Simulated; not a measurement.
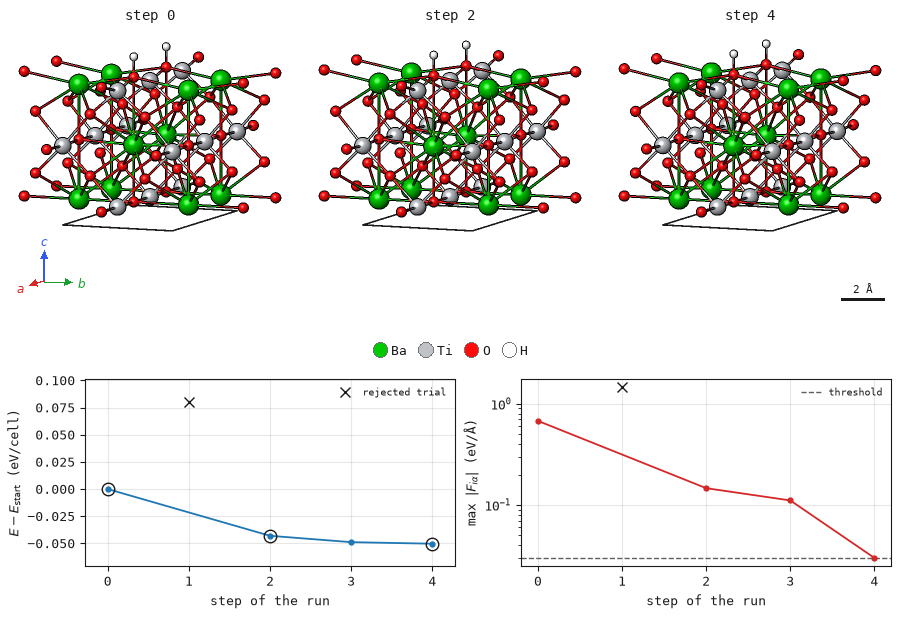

Frames of a constrained relaxation of a slab of composition Ba3Ti3HO7 (cut from the Pm-3m phase), marked on the history of the run. Style: ball-and-stick. Shown: the 2 × 1 repeat of the cell, outlined in the plane, without the vacuum, slightly off an axis.

Case: H put at a top O site. The slab is the (1 1 0) face of BaTiO3 with H on it. 5 atoms are held fixed.

Level of theory: DFT PBEsol, scalar-relativistic, plane waves, PAW. (plane-wave cutoff 420 eV; k-point mesh 7 × 5 × 1; occupations gaussian; smearing width 0.05 eV; collinear spin; dipole correction; atoms relaxed in a fixed cell; force threshold 0.03 eV/Å; at most 70 steps)

**What happens along the run?**

The H atom moves most: 0.13 Å along the normal (+c). Largest moves by element: H 0.13 Å, O 0.12 Å, Ba 0.06 Å, Ti 0.02 Å. The lattice vectors keep their values. Among the contacts that change: Ba–O 3.220 → 3.387 Å, Ba–Ti 3.439 → 3.493 Å, Ba–O 2.727 → 2.681 Å, Ba–Ti 3.342 → 3.382 Å. Bond angles that change, for instance: O–Ti–O 156.6° → 151.1°, Ti–O–Ti 156.6° → 151.1°, Ba–O–Ba 175.7° → 172.5°. The energy falls by 50.3 meV per cell of the calculation in 3 accepted moves (4 points after the start). The largest force component left free by the constraints goes from 0.68 to 0.03 eV/Å. The line search rejected the trial step at point 1 of the run, counted from 0. The run took 4.7 min on 2 threads of Intel(R) Xeon(R) 6975P-C (Granite Rapids), on a shared host, peak memory 1.4 GiB. From step 0 to 2: the H atom moves most (0.08 Å), energy −43.0 meV per cell of the calculation. From step 2 to 4: O and H atoms move most (0.06 Å), energy −7.3 meV per cell of the calculation.

```
step  E − E(0), meV/atom  largest force component, eV/Å      note
   0                0.00                         0.6778          
   1                5.76                         1.4568  rejected
   2               -3.07                         0.1466          
   3               -3.49                         0.1109          
   4               -3.59                         0.0300
```

Limits of the set-up: the periodic images lie only 4.0 Å apart, so the values are limited by the cell's size.
